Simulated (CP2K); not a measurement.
# A series of single points on AlRu

System: AlRu (2 atoms in the cell).
Method: Kohn-Sham DFT of a periodic cell, PBE, GTH-PBE with UZH-TZVP basis, no spin polarisation (CP2K 2026.2).

The 6 runs differ only in the geometry, by an even scaling of the cell at fixed fractional positions. The structure derives from an entry of the Crystallography Open Database.

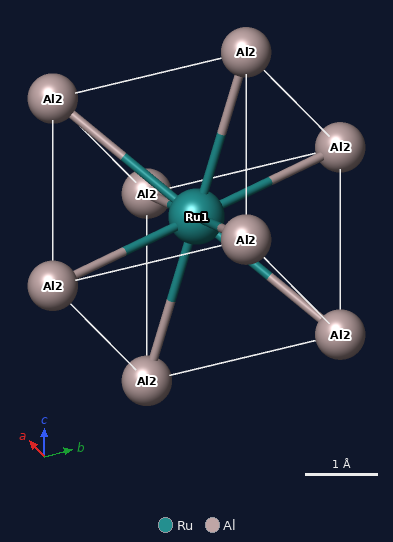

Figure 1. The structure of run 4 (ball-and-stick view of the cell of the calculation, seen at an oblique angle; atoms are numbered from 1 in the order of the input).

## Input of run 4
```
&GLOBAL
  PROJECT alru_eos
  RUN_TYPE ENERGY_FORCE
  PRINT_LEVEL LOW
&END GLOBAL
&FORCE_EVAL
  METHOD QS
  STRESS_TENSOR ANALYTICAL
  &DFT
    BASIS_SET_FILE_NAME BASIS_MOLOPT_UZH
    POTENTIAL_FILE_NAME POTENTIAL_UZH
    WFN_RESTART_FILE_NAME previous-RESTART.kp
    &MGRID
      CUTOFF 450
      REL_CUTOFF 60
      NGRIDS 5
    &END MGRID
    &QS
      METHOD GPW
      EPS_DEFAULT 1.0E-10
    &END QS
    &KPOINTS
      SCHEME MONKHORST-PACK 9 9 9
      GAMMA_CENTERED T
      SYMMETRY T
      SYMMETRY_BACKEND SPGLIB
    &END KPOINTS
    &SCF
      SCF_GUESS RESTART
      EPS_SCF 1.0E-6
      MAX_SCF 100
      ADDED_MOS 13
      CHOLESKY OFF
      EPS_EIGVAL 1.0E-7
      &DIAGONALIZATION ON
        ALGORITHM STANDARD
      &END DIAGONALIZATION
      &MIXING ON
        METHOD BROYDEN_MIXING
        ALPHA 0.4
        BETA 1.5
        NBUFFER 8
      &END MIXING
      &SMEAR ON
        METHOD FERMI_DIRAC
        ELECTRONIC_TEMPERATURE 580.23
      &END SMEAR
    &END SCF
    &XC
      &XC_FUNCTIONAL PBE
      &END XC_FUNCTIONAL
    &END XC
    &PRINT
      &KPOINTS ON
      &END KPOINTS
      &MULLIKEN ON
      &END MULLIKEN
      &MO ON
        ENERGIES T
        OCCUPATION_NUMBERS T
        &EACH
          QS_SCF 0
        &END EACH
        ADD_LAST NUMERIC
      &END MO
    &END PRINT
  &END DFT
  &SUBSYS
    &CELL
      A 3.0114124979 0.0000000000 0.0000000000
      B 0.0000000000 3.0114124979 0.0000000000
      C 0.0000000000 0.0000000000 3.0114124979
      PERIODIC XYZ
    &END CELL
    &COORD
      SCALED
      Ru  0.5000000000 0.5000000000 0.5000000000
      Al  0.0000000000 0.0000000000 0.0000000000
    &END COORD
    &KIND Ru
      BASIS_SET TZVP-MOLOPT-PBE-GTH-q16
      POTENTIAL GTH-PBE-q16
    &END KIND
    &KIND Al
      BASIS_SET TZVP-MOLOPT-PBE-GTH-q3
      POTENTIAL GTH-PBE-q3
    &END KIND
    &PRINT
      &ATOMIC_COORDINATES ON
      &END ATOMIC_COORDINATES
      &CELL ON
      &END CELL
    &END PRINT
  &END SUBSYS
  &PRINT
    &FORCES ON
    &END FORCES
    &STRESS_TENSOR ON
    &END STRESS_TENSOR
  &END PRINT
&END FORCE_EVAL
```

Command:
```bash
OMP_NUM_THREADS=1 cp2k.psmp -i alru_eos.inp -o alru_eos.out
```

Run 5 differs from it as follows:
```diff
-      A 3.0114124979 0.0000000000 0.0000000000
-      B 0.0000000000 3.0114124979 0.0000000000
-      C 0.0000000000 0.0000000000 3.0114124979
+      A 3.0309676725 0.0000000000 0.0000000000
+      B 0.0000000000 3.0309676725 0.0000000000
+      C 0.0000000000 0.0000000000 3.0309676725
```

## Results, with one run withheld

| run | volume per atom (Å³) | free energy per atom, from the lowest run given (meV) | pressure (GPa) |
| --- | --- | --- | --- |
| 1 | 12.584 | 57.63 | 19.00 |
| 2 | 12.851 | 30.69 | 13.35 |
| 3 | 13.119 | 12.68 | 8.28 |
| 4 | 13.655 | 0.00 | −0.38 |
| 5 | 13.922 | ? | ? |
| 6 | 14.190 | 13.38 | −7.38 |

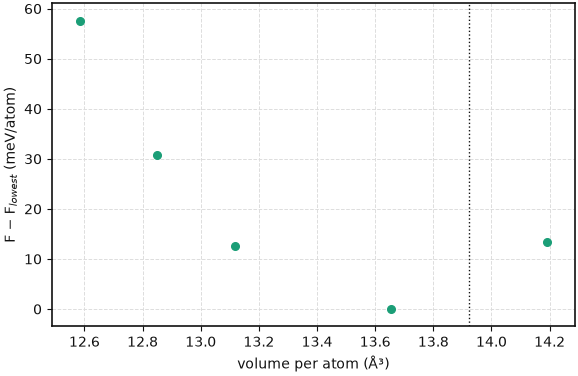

Figure 2. Free energy per atom of the runs given; the dotted line marks run 5.

Estimate the energy of run 5 from the others.

A cubic polynomial in V^(−2/3) (the Birch–Murnaghan form), fitted to the 5 runs given, misses them by at most 0.01 meV per atom. With x = V^(−2/3) − 0.17851 Å⁻², it reads F = 6.5206 + 4054.7 x + 6.3039e+05 x² + 8.8388e+05 x³ (meV per atom). At run 5 it gives 3.77 meV per atom, and the run itself gives 3.77. The slope of the fit gives a pressure −dF/dV of −4.06 GPa there, and the run prints −4.07 GPa. The fit has its minimum at 13.628 Å³ per atom, where V d²F/dV² gives 200 GPa: the bulk modulus at this level, since symmetry fixes the shape and the positions.

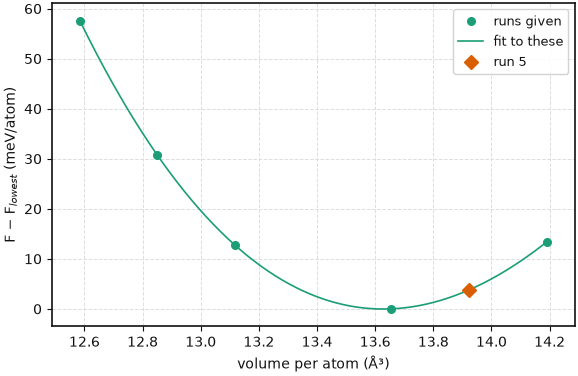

Figure 3. The fit and the withheld run.

## Some lines of the output (run 5)
```
[...]
 CELL| Volume [angstrom^3]:                                            27.844788
 CELL_REF| Volume [angstrom^3]:                                        27.844788
                        Smear method:                                FERMI_DIRAC
  Step     Update method      Time    Convergence         Total energy    Change
  Fermi energy:                                                 0.45692599123934
  Total energy:                                               -96.32040920922105
  Total energy (extrapolated to T->0):                        -96.32011703449710
 MO| E(Fermi):            0.456926 a.u.         12.433589 eV
```

Time and hardware: 6 timed runs behind this (PBE single point; inputs of 2 atoms) needed 58 to 98 s of wall time each (median 72 s), on one thread of Arm Neoverse V1. The hosts were shared with other jobs.
